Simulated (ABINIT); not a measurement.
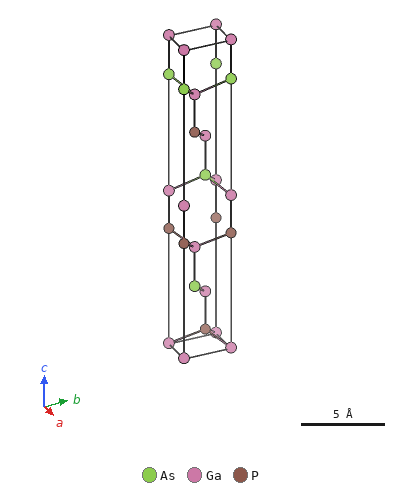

Fig. 1: The input geometry (ball-and-stick view of the cell 3 times as large as that of the calculation, set on its symmetry axes, seen slightly off an axis). An atom can appear more than once, as a periodic image.

Berry calculation, with input and output: Ga₂AsP

The run: berry calculation of Ga₂AsP (R3m, 4 atoms in the cell). Method and program: Kohn-Sham DFT of a periodic cell, PBEsol, JTH PAW PBE v2.0 sp, no spin polarisation (ABINIT 10.8.3).

The structure derives from a Materials Project entry.

**The program's output**
```
.Version 10.8.3 of ABINIT
 Symmetries : space group R3 m (#160); Bravais hR (rhombohedral)
================================================================================
 Values of the parameters that define the memory need of the present run
     intxc =       0    ionmov =       0      iscf =      17    lmnmax =      18
     lnmax =       6     mgfft =      54  mpssoang =       3    mqgrid =    3001
     natom =       4  nloc_mem =       2    nspden =       1   nspinor =       1
    nsppol =       1      nsym =       6    n1xccc =       1    ntypat =       3
    occopt =       1   xclevel =       2
       mpw =        2495          nfft =      157464          nkpt =         216
 PAW method is used; the additional fine FFT grid is defined by:
   mgfftf=        75    nfftf =    421875
================================================================================
================================================================================

--------------------------------------------------------------------------------
------------- Echo of variables that govern the present computation ------------
--------------------------------------------------------------------------------
 -outvars: echo values of preprocessed input variables --------
            acell      1.8897261259E+00  1.8897261259E+00  1.8897261259E+00 Bohr
              amu      7.49215900E+01  6.97230000E+01  3.09737620E+01
         berryopt          -1
          chkprim           0
      chksymtnons           0
           diemac      6.00000000E+00
             ecut      2.00000000E+01 Hartree
           ecutsm      5.00000000E-01 Hartree
                       outvar_i_n : Printing only first  50 k-points.
              ixc     -116133
                       outvar_i_n : Printing only first  50 k-points.
           kptopt           3
         kptrlatt        6    0    0      0    6    0      0    0    6
          kptrlen      4.45263072E+01
            natom           4
            nband          18
            ngfft          54      54      54
          ngfftdg          75      75      75
             nkpt         216
            nstep          80
             nsym           6
           ntypat           3
        pawecutdg      4.00000000E+01 Hartree
         pawxcdev           0
           prtden           0
        prtebands           0
           prteig           0
            prtwf           0
            rprim      1.9635255900E+00  1.1336420300E+00  6.4080868800E+00
                      -1.9635255900E+00  1.1336420300E+00  6.4080868800E+00
                       0.0000000000E+00 -2.2672840500E+00  6.4080868800E+00
          spgroup         160
           tolsym      1.00000000E-06
           tolvrs      1.00000000E-11
            typat      1  2  2  3
           useylm           1
                       outvars : Printing only first  50 k-points.
           xangst     -5.0272455332E-17  8.7516438455E-09  1.6824388528E+01
                       4.5730401096E-17  4.9744616035E-09  9.5630346342E+00
                      -2.1249425283E-20  2.5408999324E-11  4.8846923860E-02
                       8.4705654464E-18  3.7484855159E-09  7.2061862257E+00
            xcart     -9.5001172254E-17  1.6538210020E-08  3.1793486555E+01
                       8.6417933698E-17  9.4003700544E-09  1.8071516391E+01
                      -4.0155594118E-20  4.8016049856E-11  9.2307308189E-02
                       1.6007048825E-17  7.0836110121E-09  1.3617718379E+01
             xred      8.7516440000E-01  8.7516440000E-01  8.7516440000E-01
                       4.9744616000E-01  4.9744616000E-01  4.9744616000E-01
                       2.5409000000E-03  2.5409000000E-03  2.5409000000E-03
                       3.7484855000E-01  3.7484855000E-01  3.7484855000E-01
            znucl       33.00000   31.00000   15.00000

================================================================================

 chkinp: Checking input parameters for consistency.

================================================================================
== DATASET  1 ==================================================================

--- !DatasetInfo
iteration_state: {dtset: 1, }
dimensions: {natom: 4, nkpt: 216, mband: 18, nsppol: 1, nspinor: 1, nspden: 1, mpw: 2495, }
cutoff_energies: {ecut:  20.0, pawecutdg:  40.0, }
electrons: {nelect:   3.60000000E+01, charge:   0.00000000E+00, occopt:   1.00000000E+00, tsmear:   1.00000000E-02, }
meta: {optdriver: 0, ionmov: 0, optcell: 0, iscf: 17, paral_kgb: 0, }
...

 Real(R)+Recip(G) space primitive vectors, cartesian coordinates (Bohr,Bohr^-1):
 R(1)=  3.7105256  2.1422730 12.1095292  G(1)=  0.1347518  0.0777990  0.0275265
 R(2)= -3.7105256  2.1422730 12.1095292  G(2)= -0.1347518  0.0777990  0.0275265
 R(3)=  0.0000000 -4.2845459 12.1095292  G(3)=  0.0000000 -0.1555980  0.0275265
 Unit cell volume ucvol=  5.7754888E+02 bohr^3
 Angles (23,13,12)=  3.35801246E+01  3.35801246E+01  3.35801247E+01 degrees

 Coarse grid specifications (used for wave-functions):

 getcut: wavevector=  0.0000  0.0000  0.0000  ngfft=  54  54  54
         ecut(hartree)=     20.000   => boxcut(ratio)=   2.08978

 Fine grid specifications (used for densities):

 getcut: wavevector=  0.0000  0.0000  0.0000  ngfft=  75  75  75
         ecut(hartree)=     40.000   => boxcut(ratio)=   2.02357

--- Pseudopotential description ------------------------------------------------
- pspini: atom type   1  psp file is ./As.GGA_PBE-JTH_sp.xml
 Pseudopotential format is: paw10
 basis_size (lnmax)=  4 (lmn_size=  8), orbitals=   0   0   1   1
 Spheres core radius: rc_sph= 2.10391912
 Shapefunction is BESSEL type: shapef(r,l)=aa(1,l)*jl(q(1,l)*r)+aa(2,l)*jl(q(2,l)*r)
 Radius for shape functions =  1.80731519
 Compensation charge density is not taken into account in XC energy/potential

- pspini: atom type   2  psp file is ./Ga.GGA_PBE-JTH.xml
 Pseudopotential format is: paw10
 basis_size (lnmax)=  6 (lmn_size= 18), orbitals=   0   0   1   1   2   2
 Spheres core radius: rc_sph= 2.10359248
 Shapefunction is BESSEL type: shapef(r,l)=aa(1,l)*jl(q(1,l)*r)+aa(2,l)*jl(q(2,l)*r)
 Radius for shape functions =  1.80829011
 Compensation charge density is not taken into account in XC energy/potential

- pspini: atom type   3  psp file is ./P.GGA_PBE-JTH.xml
 Pseudopotential format is: paw10
 basis_size (lnmax)=  4 (lmn_size=  8), orbitals=   0   0   1   1
 Spheres core radius: rc_sph= 1.60765221
 Shapefunction is SIN type: shapef(r)=[sin(pi*r/rshp)/(pi*r/rshp)]**2
 Radius for shape functions =  1.60765221
 Compensation charge density is not taken into account in XC energy/potential

   3.03909124E+03                                ecore*ucvol(ha*bohr**3)
--------------------------------------------------------------------------------

  initberry: for direction 1, nkstr =   6, nstr =     36
  initberry: for direction 2, nkstr =   6, nstr =     36
  initberry: for direction 3, nkstr =   6, nstr =     36

================================================================================

--- !BeginCycle
iteration_state: {dtset: 1, }
solver: {iscf: 17, nstep: 80, nline: 4, wfoptalg: 10, }
tolerances: {tolvrs: 1.00E-11, }
...

     iter   Etot(hartree)      deltaE(h)  residm     nres2
 ETOT  1  -171.14328650570    -1.711E+02 1.025E-01 1.280E+01
 ETOT  2  -171.26386145931    -1.206E-01 3.060E-03 2.068E+00
 ETOT  3  -171.26260728079     1.254E-03 4.135E-04 2.401E-01
 ETOT  4  -171.26250606015     1.012E-04 4.743E-04 2.075E-02
 ETOT  5  -171.26255758236    -5.152E-05 5.431E-05 1.021E-02
 ETOT  6  -171.26255849411    -9.117E-07 3.429E-05 1.621E-03
 ETOT  7  -171.26256719512    -8.701E-06 7.406E-07 4.394E-04
 ETOT  8  -171.26256764496    -4.498E-07 1.452E-06 2.158E-05
 ETOT  9  -171.26256774732    -1.024E-07 5.800E-09 7.429E-06
 ETOT 10  -171.26256775007    -2.746E-09 1.795E-09 8.823E-07
 ETOT 11  -171.26256775052    -4.560E-10 4.475E-10 9.396E-08
 ETOT 12  -171.26256775091    -3.857E-10 2.173E-11 2.252E-08
 ETOT 13  -171.26256775090     1.205E-11 1.245E-11 1.027E-09
 ETOT 14  -171.26256775091    -9.436E-12 1.409E-13 4.024E-10
 ETOT 15  -171.26256775091     8.811E-13 7.328E-14 2.301E-11
 ETOT 16  -171.26256775091    -9.379E-13 5.507E-15 1.361E-11
 ETOT 17  -171.26256775090     2.473E-12 2.761E-14 1.092E-12

 At SCF step   17       nres2   =  1.09E-12 < tolvrs=  1.00E-11 =>converged.

 Computing the polarization (Berry phase) for reciprocal vector:
  0.16667  0.00000  0.00000 (in reduced coordinates)
  0.02246  0.01297  0.00459 (in cartesian coordinates - atomic units)
 Number of strings:    36
 Number of k points in string:    6

 Summary of the results
 Electronic Berry phase    -9.971367555E-01
            Ionic phase     7.498965300E-01
            Total phase    -2.472402255E-01
    Remapping in [-1,1]    -2.472402255E-01

           Polarization    -2.709160174E-03 (a.u. of charge)/bohr^2
           Polarization    -1.550039662E-01 C/m^2

 Computing the polarization (Berry phase) for reciprocal vector:
  0.00000  0.16667  0.00000 (in reduced coordinates)
 -0.02246  0.01297  0.00459 (in cartesian coordinates - atomic units)
 Number of strings:    36
 Number of k points in string:    6

 Summary of the results
 Electronic Berry phase    -9.971367546E-01
            Ionic phase     7.498965300E-01
            Total phase    -2.472402246E-01
    Remapping in [-1,1]    -2.472402246E-01

           Polarization    -2.709160164E-03 (a.u. of charge)/bohr^2
           Polarization    -1.550039657E-01 C/m^2

 Computing the polarization (Berry phase) for reciprocal vector:
  0.00000  0.00000  0.16667 (in reduced coordinates)
 -0.00000 -0.02593  0.00459 (in cartesian coordinates - atomic units)
 Number of strings:    36
 Number of k points in string:    6

 Summary of the results
 Electronic Berry phase    -9.971367079E-01
            Ionic phase     7.498965300E-01
            Total phase    -2.472401779E-01
    Remapping in [-1,1]    -2.472401779E-01

           Polarization    -2.709159649E-03 (a.u. of charge)/bohr^2
           Polarization    -1.550039362E-01 C/m^2

 Polarization in cartesian coordinates (a.u.):
 (the sum of the electronic and ionic Berry phase has been folded into [-1, 1])
     Electronic berry phase:       -0.574407294E-11  -0.382406240E-09  -0.627212181E-01
     ...includes PAW on-site term:  0.000000000E+00   0.938623732E-22  -0.512750093E-07
     Ionic:                        -0.264679840E-18   0.245364353E-10   0.471694823E-01
     Total:                        -0.574407302E-11  -0.357869805E-09  -0.155517358E-01

 Polarization in cartesian coordinates (C/m^2):
 (the sum of the electronic and ionic Berry phase has been folded into [-1, 1])
     Electronic berry phase:       -0.328645791E-09  -0.218792837E-07  -0.358857984E+01
     ...includes PAW on-site term:  0.000000000E+00   0.537031374E-20  -0.293368767E-05
     Ionic:                        -0.151435952E-16   0.140384641E-08   0.269879091E+01
     Total:                        -0.328645795E-09  -0.204754373E-07  -0.889788928E+00

 Cartesian components of stress tensor (hartree/bohr^3)
  sigma(1 1)=  3.17240887E-08  sigma(3 2)= -4.73934079E-12
  sigma(2 2)=  3.17446722E-08  sigma(3 1)=  0.00000000E+00
  sigma(3 3)=  1.66926551E-07  sigma(2 1)=  0.00000000E+00

--- !ResultsGS
iteration_state: {dtset: 1, }
comment   : Summary of ground state results
lattice_vectors:
- [  3.7105256,   2.1422730,  12.1095292, ]
- [ -3.7105256,   2.1422730,  12.1095292, ]
- [  0.0000000,  -4.2845459,  12.1095292, ]
lattice_lengths: [  12.84516,   12.84516,   12.84516, ]
lattice_angles: [ 33.580,  33.580,  33.580, ] # degrees, (23, 13, 12)
lattice_volume:   5.7754888E+02
convergence: {deltae:  2.473E-12, res2:  1.092E-12, residm:  2.761E-14, diffor: null, }
etotal    :  -1.71262568E+02
entropy   :   0.00000000E+00
fermie    :   1.22340679E-01
cartesian_stress_tensor: # hartree/bohr^3
- [  3.17240887E-08,   0.00000000E+00,   0.00000000E+00, ]
- [  0.00000000E+00,   3.17446722E-08,  -4.73934079E-12, ]
- [  0.00000000E+00,  -4.73934079E-12,   1.66926551E-07, ]
pressure_GPa:  -2.2595E-03
xred      :
- [  8.7516E-01,   8.7516E-01,   8.7516E-01, As]
- [  4.9745E-01,   4.9745E-01,   4.9745E-01, Ga]
- [  2.5409E-03,   2.5409E-03,   2.5409E-03, Ga]
- [  3.7485E-01,   3.7485E-01,   3.7485E-01,  P]
cartesian_forces: # hartree/bohr
- [  2.89295810E-21,   3.54736928E-21,  -2.09269175E-05, ]
- [ -5.88068746E-21,   9.94230658E-22,   1.17667029E-05, ]
- [  1.06410344E-21,  -6.23891861E-21,   1.39974900E-05, ]
- [  1.92362592E-21,   1.69731867E-21,  -4.83727529E-06, ]
force_length_stats: {min:   4.83727529E-06, max:   2.09269175E-05, mean:   1.28820964E-05, }
...

 Integrated electronic density in atomic spheres:
 ------------------------------------------------
 Atom  Sphere_radius  Integrated_density
    1        2.10392          2.76576500
    2        2.10359         11.08917284
    3        2.10359         11.06387404
    4        1.60765          1.56867168

================================================================================

 ----iterations are completed or convergence reached----

 Mean square residual over all n,k,spin=   34.939E-16; max=  27.607E-15
 reduced coordinates (array xred) for    4 atoms
       0.875164400000      0.875164400000      0.875164400000
       0.497446160000      0.497446160000      0.497446160000
       0.002540900000      0.002540900000      0.002540900000
       0.374848550000      0.374848550000      0.374848550000
 rms dE/dt=  1.9549E-04; max dE/dt=  1.5831E-04; dE/dt below (all hartree)
    1       0.000158308207      0.000158308207      0.000158308207
    2      -0.000237596144     -0.000237596144     -0.000237596144
    3      -0.000264609926     -0.000264609926     -0.000264609926
    4      -0.000036529786     -0.000036529786     -0.000036529786

 cartesian coordinates (angstrom) at end:
    1     -0.00000000000000     0.00000000875164    16.82438852844921
    2      0.00000000000000     0.00000000497446     9.56303463420714
    3     -0.00000000000000     0.00000000002541     0.04884692386018
    4      0.00000000000000     0.00000000374849     7.20618622572607

 cartesian forces (hartree/bohr) at end:
    1      0.00000000000000     0.00000000000000    -0.00002092691753
    2     -0.00000000000000     0.00000000000000     0.00001176670285
    3      0.00000000000000    -0.00000000000000     0.00001399748998
    4      0.00000000000000     0.00000000000000    -0.00000483727529
 frms,max,avg= 8.1430959E-06 2.0926918E-05   0.000E+00  0.000E+00  7.854E-06 h/b

 cartesian forces (eV/Angstrom) at end:
    1      0.00000000000000     0.00000000000000    -0.00107610536628
    2     -0.00000000000000     0.00000000000000     0.00060506818849
    3      0.00000000000000    -0.00000000000000     0.00071977987449
    4      0.00000000000000     0.00000000000000    -0.00024874269671
 frms,max,avg= 4.1873483E-04 1.0761054E-03   0.000E+00  0.000E+00  4.039E-04 e/A
 length scales=  1.889726125908  1.889726125908  1.889726125908 bohr
              =  1.000000000000  1.000000000000  1.000000000000 angstroms
 Fermi (or HOMO) energy (hartree) =   0.12234   Average Vxc (hartree)=  -0.34908
 Eigenvalues (hartree) for nkpt= 216  k points:
 kpt#   1, nband= 18, wtk=  0.00463, kpt=  0.0000  0.0000  0.0000 (reduced coord)
  -0.42416   -0.42178   -0.42178   -0.41917   -0.41917   -0.41790   -0.41607   -0.41607
  -0.41337   -0.41337   -0.34571   -0.27383   -0.12693    0.07402    0.07402    0.11854
   0.12234    0.12234
 prteigrs : prtvol=0 or 1, do not print more k-points.

--- !EnergyTerms
iteration_state     : {dtset: 1, }
comment             : Components of total free energy in Hartree
kinetic             :  1.46179177347212E+01
hartree             :  5.64643542201182E+01
xc                  : -1.17406658853959E+01
Ewald energy        : -9.46464492300139E+01
psp_core            :  5.26205025206638E+00
local_psp           : -1.46581776855914E+02
PAW spherical_terms :  5.36200192106380E+00
total_energy        : -1.71262567843354E+02
total_energy_eV     : -4.66029188306404E+03
...

--- !EnergyTermsDC
iteration_state     : {dtset: 1, }
comment             : '"Double-counting" decomposition of free energy'
band_energy         : -9.53092104158889E+00
Ewald energy        : -9.46464492300139E+01
psp_core            :  5.26205025206638E+00
xc_dc               : -5.90436617160962E+01
PAW spherical_terms : -1.33035860152709E+01
total_energy_dc     : -1.71262567750904E+02
total_energy_dc_eV  : -4.66029188054833E+03
...

--- !EnergyTermsWithPAWCore
iteration_state     : {dtset: 1, }
comment             : 'Components of total free energy, including PAW core contributions'
Total energy        : -6.48613536102813E+03
Total energy DC     : -6.48613536093568E+03
Total energy (eV)   : -1.76496734552652E+05
Total energy DC (eV): -1.76496734550136E+05
...

 Cartesian components of stress tensor (hartree/bohr^3)
  sigma(1 1)=  3.17240887E-08  sigma(3 2)= -4.73934079E-12
  sigma(2 2)=  3.17446722E-08  sigma(3 1)=  0.00000000E+00
  sigma(3 3)=  1.66926551E-07  sigma(2 1)=  0.00000000E+00

-Cartesian components of stress tensor (GPa)         [Pressure= -2.2595E-03 GPa]
- sigma(1 1)=  9.33354914E-04  sigma(3 2)= -1.39436220E-07
- sigma(2 2)=  9.33960501E-04  sigma(3 1)=  0.00000000E+00
- sigma(3 3)=  4.91114868E-03  sigma(2 1)=  0.00000000E+00

== END DATASET(S) ==============================================================
================================================================================

 -outvars: echo values of variables after computation  --------
            acell      1.8897261259E+00  1.8897261259E+00  1.8897261259E+00 Bohr
           etotal     -1.7126256775E+02
            fcart      2.8929581010E-21  3.5473692794E-21 -2.0926917535E-05
                      -5.8806874562E-21  9.9423065814E-22  1.1766702853E-05
                       1.0641034358E-21 -6.2389186063E-21  1.3997489975E-05
                       1.9236259194E-21  1.6973186688E-21 -4.8372752935E-06
            rprim      1.9635255900E+00  1.1336420300E+00  6.4080868800E+00
                      -1.9635255900E+00  1.1336420300E+00  6.4080868800E+00
                       0.0000000000E+00 -2.2672840500E+00  6.4080868800E+00
           strten      3.1724088719E-08  3.1744672214E-08  1.6692655091E-07
                      -4.7393407865E-12  0.0000000000E+00  0.0000000000E+00
           xangst     -5.0272455332E-17  8.7516438455E-09  1.6824388528E+01
                       4.5730401096E-17  4.9744616035E-09  9.5630346342E+00
                      -2.1249425283E-20  2.5408999324E-11  4.8846923860E-02
                       8.4705654464E-18  3.7484855159E-09  7.2061862257E+00
             xred      8.7516440000E-01  8.7516440000E-01  8.7516440000E-01
                       4.9744616000E-01  4.9744616000E-01  4.9744616000E-01
                       2.5409000000E-03  2.5409000000E-03  2.5409000000E-03
                       3.7484855000E-01  3.7484855000E-01  3.7484855000E-01
 Calculation completed.
```

The run was set up as follows.

**Input file**
```
# Pseudopotentials
pp_dirpath "./"
pseudos "As.GGA_PBE-JTH_sp.xml, Ga.GGA_PBE-JTH.xml, P.GGA_PBE-JTH.xml"

# Structure
acell 3*1.0 Angstrom
rprim
     1.9635255900     1.1336420300     6.4080868800
    -1.9635255900     1.1336420300     6.4080868800
     0.0000000000    -2.2672840500     6.4080868800
ntypat 3
znucl 33 31 15
natom 4
typat 1 2 2 3
chkprim 0
chksymtnons 0
tolsym 1.0e-6
xred
   0.8751644000   0.8751644000   0.8751644000
   0.4974461600   0.4974461600   0.4974461600
   0.0025409000   0.0025409000   0.0025409000
   0.3748485500   0.3748485500   0.3748485500

# Plane-wave basis
ecut 20.0
pawecutdg 40.0
pawxcdev 0
ecutsm 0.5

# k points
kptopt 3
ngkpt 6 6 6
nshiftk 1
shiftk 0.0 0.0 0.0
istwfk *1

# Exchange and correlation
ixc -116133

# Bands and occupations
nband 18
occopt 1

# SCF cycle
nstep 80
diemac 6.0
tolvrs 1.0e-11

# Output
iomode 3
prteig 0
prtebands 0
prtwf 0
prtden 0

# Berry phase
berryopt -1
rfdir 1 1 1
```

Command:
```bash
abinit run.abi > log 2>&1
```

**Key numbers**

| quantity | value |
| --- | --- |
| outcome | converged |
| space group (tolerance 0.01 Å) | R3m (160) |
| electrons treated | 36 |
| free energy | −4660.2919 eV |
| Fermi energy | 3.329 eV |
| pressure | 0.00 GPa |
| largest force (length of the vector) | 0.001 eV/Å |
| hardware | 1 thread of Intel Xeon (Granite Rapids), 32 GiB of memory available, shared host |
| wall time | 11 min |
| peak memory | 0.55 GiB |
